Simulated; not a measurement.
# Al12As12O: geometry relaxation (part 5 of 5)

The same run, continued: Al12As12O (slab, 25 atoms in the cell); DFT PBE+D3(BJ), scalar-relativistic, plane waves, PAW, spin-polarised; cutoff 420 eV, 6×6×1 k-mesh, Gaussian smearing of 0.05 eV, collinear spins. The structure derives from an entry of the Crystallography Open Database. The input holds or restrains some coordinates. Forces given for the steps count only the free coordinates. It belongs to a series of runs on one base structure; here: O put at a hollow Al-As site.

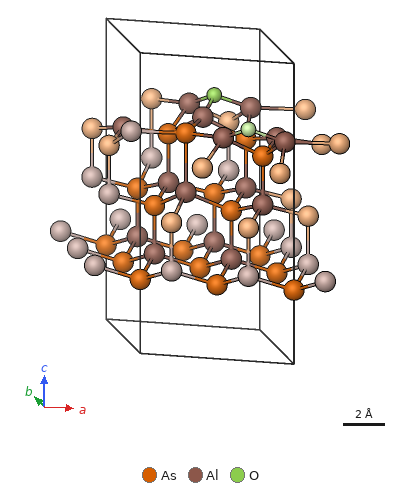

**Figure 1.** The geometry at step 25 of the log (ball-and-stick view of the cell of the calculation, with the vacuum cut short, seen slightly off an axis; neighbours outside the cell are drawn fainter).

Input file:
```yaml
crystal:
  lattice:
    - [8.0103882437, 0.0, 0.0]
    - [-4.0051941218, 6.9371997132, 0.0]
    - [0.0, 0.0, 26.3580114395]
  atoms:
    - { symbol: As, position: [0.5, 0.0, 0.3224825977] }
    - { symbol: As, position: [0.5, 0.5, 0.3224825977] }
    - { symbol: As, position: [0.0, 0.0, 0.3224825977] }
    - { symbol: As, position: [0.0, 0.5, 0.3224825977] }
    - { symbol: Al, position: [0.1666666667, 0.8333333333, 0.3534999918] }
    - { symbol: Al, position: [0.1666666667, 0.3333333333, 0.3534999918] }
    - { symbol: Al, position: [0.6666666667, 0.8333333333, 0.3534999918] }
    - { symbol: Al, position: [0.6666666667, 0.3333333333, 0.3534999918] }
    - { symbol: As, position: [0.6666666667, 0.8333333333, 0.4465521738] }
    - { symbol: As, position: [0.6666666667, 0.3333333333, 0.4465521738] }
    - { symbol: As, position: [0.1666666667, 0.8333333333, 0.4465521738] }
    - { symbol: As, position: [0.1666666667, 0.3333333333, 0.4465521738] }
    - { symbol: Al, position: [0.3333333333, 0.6666666667, 0.4746405787] }
    - { symbol: Al, position: [0.3333333333, 0.1666666667, 0.4746405787] }
    - { symbol: Al, position: [0.8333333333, 0.6666666667, 0.4746405787] }
    - { symbol: Al, position: [0.8333333333, 0.1666666667, 0.4746405787] }
    - { symbol: As, position: [0.8333333333, 0.6666666667, 0.5721628229] }
    - { symbol: As, position: [0.8333333333, 0.1666666667, 0.5721628229] }
    - { symbol: As, position: [0.3333333333, 0.6666666667, 0.5721628229] }
    - { symbol: As, position: [0.3333333333, 0.1666666667, 0.5721628229] }
    - { symbol: Al, position: [0.5, 0.5, 0.5987518787] }
    - { symbol: Al, position: [0.5, 0.0, 0.5987518787] }
    - { symbol: Al, position: [0.0, 0.5, 0.5987518787] }
    - { symbol: Al, position: [0.0, 0.0, 0.5987518787] }
    - { symbol: O, position: [0.6666666667, 0.8333333333, 0.5623303147], spin: 2.0 }
basis:
  ecutwfc: 420
kpoints:
  mp_grid: { grid: [6, 6, 1] }
hamiltonian:
  xc: pbe
  dispersion: d3bj
scf:
  occupations: { method: gaussian, width: 0.05 }
output:
  forces: true
  eigenvalues: true
  populations: true
  write_density: true
  write_potential: true
  elf: true
  volumetric_format: npy
magnetization:
  spin_polarized: true
relax:
  adjacent_minimum: "off"
  f_tol: 0.03
  max_steps: 70
  constraints: [{ sites: [0, 1, 2, 3, 4, 5, 6, 7, 8, 9, 10, 11] }]
efield:
  axis: 3
  dipole_correction: true
  ramp_width: 0.04
```

Launched with:
```bash
dft run input.yaml --threads 4 --pin off --max-ram 10240MiB --backend cpu --events-out ev --progress --plain --runs-dir out
```

Summary:

```json
{"quantity": "outcome", "value": "converged under the restraints of the input"}
{"quantity": "electrons treated", "value": "222"}
{"quantity": "free energy", "value": "−65301.0201 eV"}
{"quantity": "work function, top face", "value": "3.62 eV"}
{"quantity": "work function, bottom face", "value": "5.75 eV"}
{"quantity": "Fermi energy", "value": "−0.376 eV"}
{"quantity": "gap on the k-point mesh", "value": "none (metallic)"}
{"quantity": "net moment of the cell", "value": "1.84 μB"}
{"quantity": "integrated absolute moment", "value": "1.98 μB"}
{"quantity": "final volume", "value": "1464.71 Å³"}
{"quantity": "work function (upper face)", "value": "3.62 eV"}
{"quantity": "largest force (length of the vector) at the end, held atoms and coordinates included", "value": "0.975 eV/Å"}
{"quantity": "hardware", "value": "4 threads of Arm Neoverse V2, 24 GiB of memory available, shared host"}
{"quantity": "wall time", "value": "60 min (CPU time 4 h)"}
{"quantity": "peak memory", "value": "7.4 GiB"}
```

Remarks:

The electronic state found may not be the lowest one. Notes on the run: the exchange-correlation potential is rough where the density is thin.
